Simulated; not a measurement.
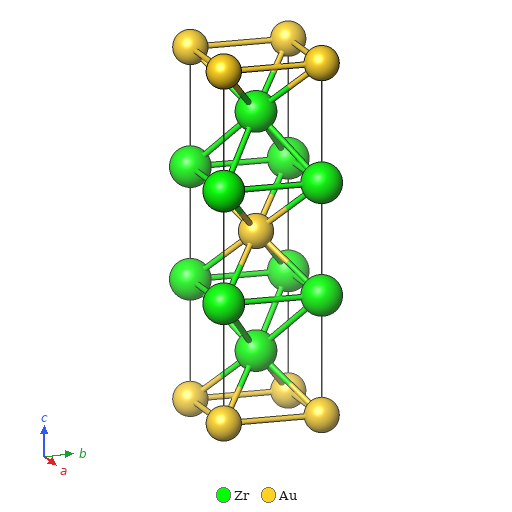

System: Zr₂Au, space group I4/mmm (No. 139). The picture shows the conventional cell.

The given structure:
```cif
data_structure
_symmetry_space_group_name_H-M 'P 1'
_symmetry_Int_Tables_number 1
_cell_length_a 6.1980
_cell_length_b 6.1980
_cell_length_c 6.1980
_cell_angle_alpha 149.390
_cell_angle_beta 149.390
_cell_angle_gamma 43.837
_cell_volume 61.56
loop_
_atom_site_label
_atom_site_type_symbol
_atom_site_fract_x
_atom_site_fract_y
_atom_site_fract_z
_atom_site_occupancy
Zr1 Zr 0.34000 0.34000 0.00000 1
Zr2 Zr 0.66000 0.66000 0.00000 1
Au1 Au 0.00000 0.00000 0.00000 1
```

One of the inputs:
```
crystal:
  lattice:
    - [-1.6414352559, 1.6414352559, 5.7691031304]
    - [1.6414352559, -1.6414352559, 5.7691031304]
    - [1.6414352559, 1.6414352559, -5.7691031304]
  atoms:
    - { symbol: Zr, position: [0.34, 0.34, 0.0] }
    - { symbol: Zr, position: [0.66, 0.66, 0.0] }
    - { symbol: Au, position: [0.0, 0.0, 0.0] }
kpoints:
  mp_grid: { grid: [17, 17, 17] }
  band_path:
    path:
      - [0.0, 0.0, 0.0]
      - [0.0, 0.0, 0.5]
      - [0.25, 0.25, 0.25]
      - [0.0, 0.5, 0.0]
      - [0.0, 0.0, 0.0]
      - [0.5, 0.5, -0.5]
      - [0.270238155, 0.729761845, -0.270238155]
      - [-0.270238155, 0.270238155, 0.270238155]
      - [0.0, 0.0, 0.0]
    npoints: 5
scf:
  occupations: { method: fermi_dirac, width: 0.05 }
hamiltonian:
  xc: pbesol
  pseudopotentials: { kind: all_electron, lapw: { basis_error: 0.0005 } }
output:
  forces: true
  stress: true
  eigenvalues: true
```

Run as:
```bash
dft run input.yaml --threads 1 --pin off --max-ram 4096MiB --backend cpu --events-out ev --progress --plain --runs-dir out
```

Method: periodic Kohn-Sham DFT of a crystal at fixed atoms, scaled to the stated factor times the given cell; pressure positive in compression, energy less spherical unpolarised free atoms. Level: PBEsol, no spin-orbit coupling.

- method: all-electron LAPW
- relativity: scalar
- k mesh: 17×17×17
- occupations: Fermi–Dirac
- smearing width: 0.05 eV
- basis error target: 0.5 (meV/atom)
- nucleus: Gaussian

V(given) is 20.52 Å³/atom.

Describe the result: the energy less free atoms and pressure against V/V(given). The V/V(given) takes the values 0.94, 0.98, 1.01, 1.04.

The energy less free atoms is −6.9432 eV/atom at V/V(given) 0.94 and −6.9627 eV/atom at 1.04; the lowest computed point is at V/V(given) 1.01 (−6.9750 eV/atom), and no other minimum shows among the points. The pressure falls from 9.1 GPa at V/V(given) 0.94 to −4.9 GPa at 1.04, and changes sign near 1.00.

```tsv
V/V(given)	energy less free atoms (eV/atom)	pressure (GPa)
0.94	-6.9432	9.1
0.98	-6.9728	2.6
1.01	-6.9750	-1.4
1.04	-6.9627	-4.9
```

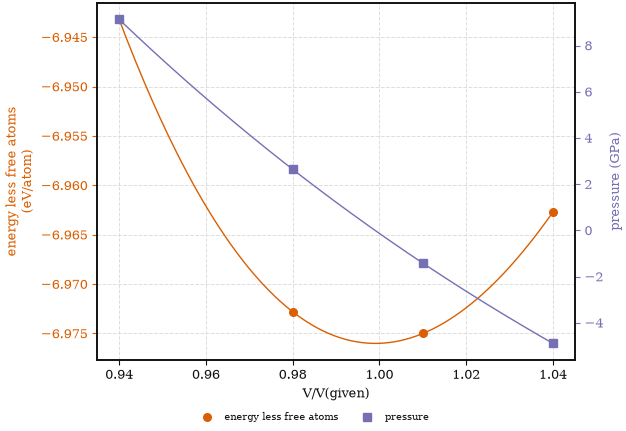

Note: no spin-orbit coupling on heavy atoms; the atomic fractions, and in a volume scan the shape, are frozen while scaling, which makes layered, chain and framework solids too stiff.

Cost: 4 timed runs behind this (inputs of 3 atoms) needed 5.5 to 7.8 min of wall time each, on one thread of Intel Xeon at 2.7 GHz. The hosts were shared, and the program was a development build.
